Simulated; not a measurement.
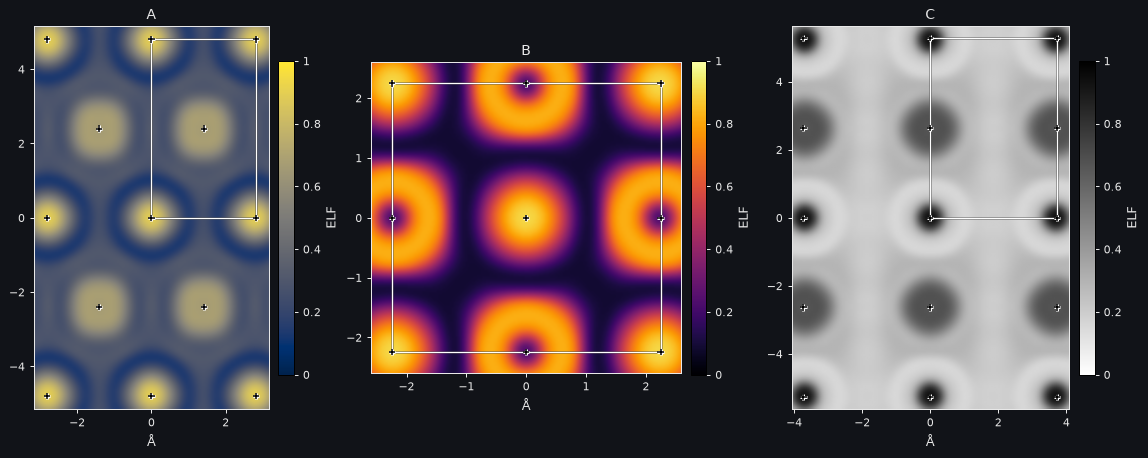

The ELF of 3 systems, each on a plane through atoms (crosses mark nuclei in the plane).

All numbers below come from an electronic-structure code, DFT PBE, scalar-relativistic, plane waves, PAW.

System 1: MnO, the (010) plane of the conventional cell. Space group Fm-3m; changed on purpose from its base cell (volume × 1.03); computed pressure about −3 GPa in this cell; spin-polarised.

System 2: Cu₃Pt, the (110) plane of the conventional cell. Space group Pm-3m; computed without spin polarisation.

```yaml
crystal:
  lattice:
    - [3.72707, 0.00000, 0.00000]
    - [0.00000, 3.72707, 0.00000]
    - [0.00000, 0.00000, 3.72707]
  atoms:
    - { symbol: Cu, position: [0.00000, 0.50000, 0.50000] }
    - { symbol: Cu, position: [0.50000, 0.00000, 0.50000] }
    - { symbol: Cu, position: [0.50000, 0.50000, 0.00000] }
    - { symbol: Pt, position: [0.00000, 0.00000, 0.00000] }
```

System 3: FePt, the (011) plane of the conventional cell. Space group P4/mmm; changed on purpose from its base cell (volume × 1.10, shape and atoms relaxed); computed pressure about −15 GPa in this cell; spin-polarised.

**Which map belongs to which system?**

Panel A is system 3, FePt: the plane holds Fe and Pt. Fe–Pt (2.78 Å): the ELF is about 0.30 at the midpoint. Panel B is system 1, MnO: the plane holds Mn and O. Mn–O (2.24 Å): the ELF peaks at about 0.80 in the valence shell of O, 0.6 Å from its nucleus, and is about 0.15 at the midpoint: no shared electron pair shows on this line. Panel C is system 2, Cu₃Pt: the plane holds Cu and Pt. Cu–Pt (2.64 Å): the ELF is about 0.30 at the midpoint (no shared electron pair shows on this line).

Wall time of the runs: PBE single point (2 atoms), 9.5 s on one thread; PBE cell relaxation (4 atoms), 21 s on 2 threads; PBE fixed-volume relaxation (2 atoms), 76 s on one thread. They ran on Arm Neoverse V2. Launch command of the longest: `dft run input.yaml --threads 1 --pin off --max-ram 2560MiB --backend cpu --events-out ev --progress --plain --runs-dir out`. Each time covers all that its run computed. The hosts were shared, and the program was a development build.
